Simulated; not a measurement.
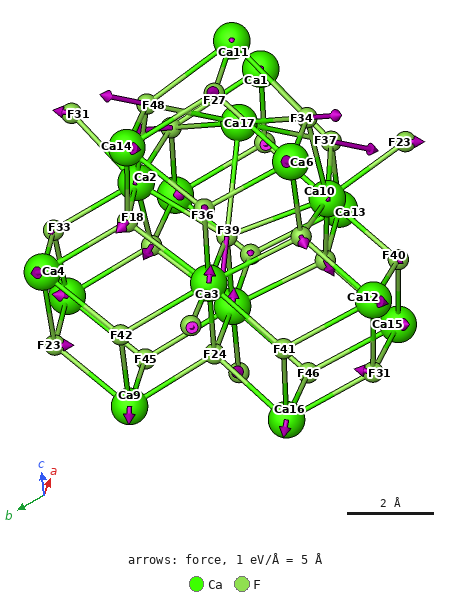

Starting geometry of a defect cell of composition Ca₁₇F₃₁ (cell charge −1) with the computed forces as purple arrows. Style: ball-and-stick. Shown: the atoms within 5.0 Å of the atom that moves most (axes of the cell of the calculation), from a free direction.

Case: Ca on a F site (c), charge -1, atoms relaxed at the host's cell.

All numbers below come from an electronic-structure code, DFT PBE, scalar-relativistic, plane waves, PAW. (plane-wave cutoff 420 eV; k-point mesh 2 × 2 × 2; occupations gaussian; smearing width 0.01 eV; mesh shifted by (0.5, 0.5, 0.5); no spin polarisation; atoms relaxed in a fixed cell; force threshold 0.025 eV/Å; at most 45 steps)

### What follows when this structure is relaxed?

It isn't relaxed: the largest force vector, on F atoms, is 0.28 eV/Å. The atoms end up moving mostly along the starting forces (cosine between the two patterns 0.90). The energy falls by 0.117 eV per cell of the calculation in 4 geometry steps. The largest force component goes from 0.28 to 0.018 eV/Å. The largest moves, 0.11 Å, are those of F atoms. Largest moves by element: F 0.11 Å, Ca 0.01 Å. The lattice vectors keep their values. Among the contacts that change: Ca–F 2.708 → 2.815 Å, Ca–F 2.337 → 2.272 Å, Ca–F 2.533 → 2.583 Å, Ca–F 2.323 → 2.312 Å. Bond angles that change, for instance: Ca–F–Ca 106.9° → 111.2°, Ca–F–Ca 128.9° → 124.9°, Ca–F–Ca 126.6° → 124.4°.

Limits of the set-up: the cell is charged, on a uniform background, and energies carry no finite-size correction.

A run of the PBE relaxation behind this (48 atoms in its input) needed 2.9 min (wall time) on 4 threads of Arm Neoverse V2, with a peak memory of 1.8 GiB. Command: `dft run input.yaml --threads 4 --pin off --max-ram 6144MiB --backend cpu --events-out ev --progress --plain --runs-dir out`. The machine was shared with other jobs. The program was a development build.
